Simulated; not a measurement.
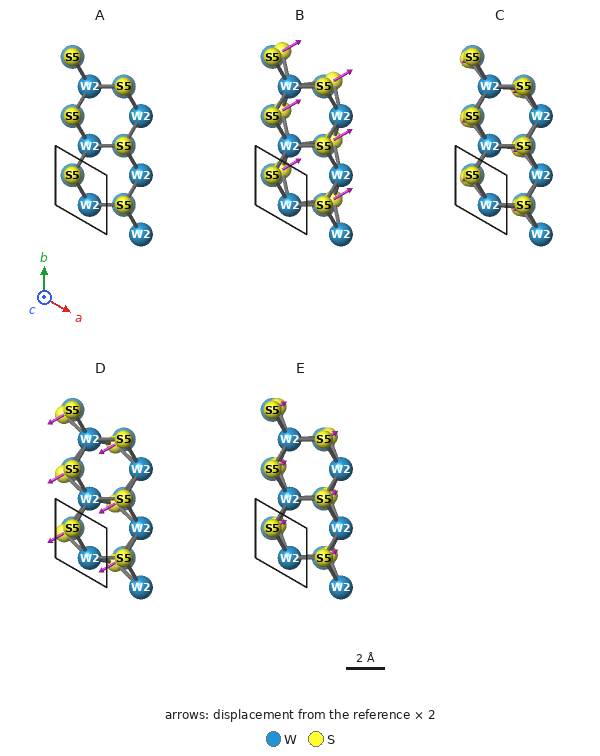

A scan of solid WS2 (P6_3/mmc): an S atom (one in each cell of 6 atoms) is moved towards the nearest copy of atom 3 (S) at 3.180 Å, all else fixed. The picture is a ball-and-stick view of the cell of the calculation, repeated 2 × 3 × 1 with one cell outlined, seen along the c axis. Purple arrows: displacements from the reference.

Method: DFT PBEsol, scalar-relativistic, plane waves, PAW. (plane-wave cutoff 420 eV; k-point mesh 12 × 12 × 4; occupations gaussian; smearing width 0.05 eV; no spin polarisation). Energies (free energies at the smearing named) are counted from the cell as listed in its source, which wasn't relaxed.

### Rank the frames from lowest to highest energy.

Lowest first: A (the displacement 0.00 Å, 0 meV/cell), C (the displacement 0.225 Å, 220 meV/cell), E (the displacement −0.30 Å, 388 meV/cell), D (the displacement 0.525 Å, 1150 meV/cell), B (the displacement −0.60 Å, 1472 meV/cell). Over the whole scan: of the computed points the lowest is at the displacement 0.00 Å, 0 meV/cell. The end points stand at 1472 meV/cell (−0.60 Å) and 1472 meV/cell (0.60 Å). The curvature at zero is about 8.7 eV/Å². The well is symmetric. At the highest point the shortest interatomic distance is 2.11 Å, against 2.45 Å in the reference. The distortion takes the space group from P6_3/mmc to P1.

Limits of the set-up: layers or molecules are held without a dispersion correction, so any spacing between them is unreliable.

Run times: 9 of the runs behind this (PBEsol single point; inputs of 6 atoms) took 5 to 68 s of wall time each (median 44 s), on 2 threads of Arm Neoverse V2. Launch command: `dft run input.yaml --threads 2 --pin off --max-ram 5120MiB --backend cpu --events-out ev --progress --plain --runs-dir out`. The hosts were shared with other jobs. The program was a development build.
